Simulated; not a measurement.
WC

The calculation's input:

```
crystal:
  lattice:
    - [0.0, 2.192684, 2.192684]
    - [2.192684, 0.0, 2.192684]
    - [2.192684, 2.192684, 0.0]
  atoms:
    - { symbol: W, position: [0.0, 0.0, 0.0] }
    - { symbol: C, position: [0.5, 0.5, 0.5] }
hamiltonian:
  xc: pbe
  pseudopotentials: { kind: paw }
kpoints:
  mp_grid: { grid: [10, 10, 10] }
  band_path:
    path:
      - [[0.0, 0.0, 0.0], [0.5, 0.0, 0.5], [0.5, 0.25, 0.75], [0.375, 0.375, 0.75], [0.0, 0.0, 0.0], [0.5, 0.5, 0.5], [0.625, 0.25, 0.625], [0.5, 0.25, 0.75], [0.5, 0.5, 0.5], [0.375, 0.375, 0.75]]
      - [[0.625, 0.25, 0.625], [0.5, 0.0, 0.5]]
    npoints: 14
scf:
  occupations: { method: fermi_dirac, width: 0.05 }
  n_extra_bands: 6
output:
  forces: true
  stress: true
  eigenvalues: true
  fatbands: false
  write_density: true
  write_potential: true
  elf: true
  volumetric_format: npy
```

Launched as:

```sh
dft run input.yaml --threads 2 --pin off --max-ram 5632MiB --backend cpu --events-out ev --progress --plain --runs-dir out
```

Below, planes, directions and counts refer to the conventional cell (a = 4.39 Å, b = 4.39 Å, c = 4.39 Å, α = 90.00°, β = 90.00°, γ = 90.00°).

Space group Fm-3m; a cell that goes back to a database of computed crystals (as listed there, or changed since), not necessarily the ambient phase.

Level of theory: Kohn-Sham DFT of a periodic cell, PBE, built-in PAW.

Question: Predict the valence pseudo-density and electron localisation function between the atoms.

Answer: W–C (2.19 Å): the density is about 0.64 e/Å³ at the midpoint; the ELF peaks at about 0.75 in the valence shell of C, 0.7 Å from its nucleus, and is about 0.25 at the midpoint.

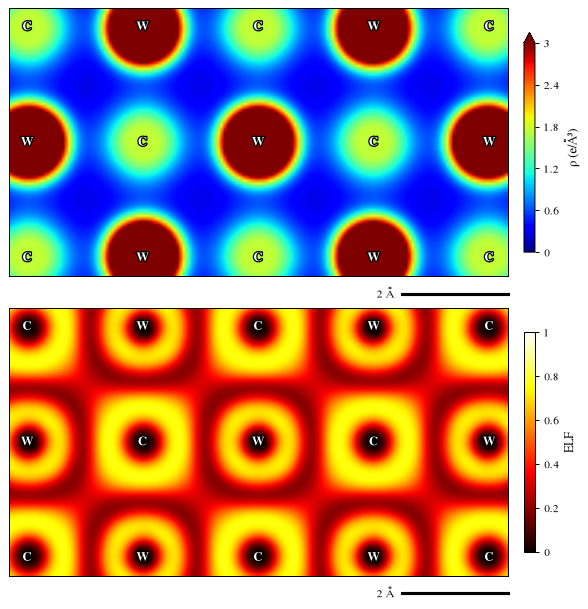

Computed valence pseudo-density and electron localisation function on the (010) plane of the conventional cell, in this order. 

Core electrons are frozen (PAW), and the valence fields are smoothed inside the atomic spheres.

The PBE band structure behind this (2 atoms in its input) took 0.99 s of wall time on 2 threads of Arm Neoverse V2, with a peak memory of 0.29 GiB. The host was shared, and the program was a development build.
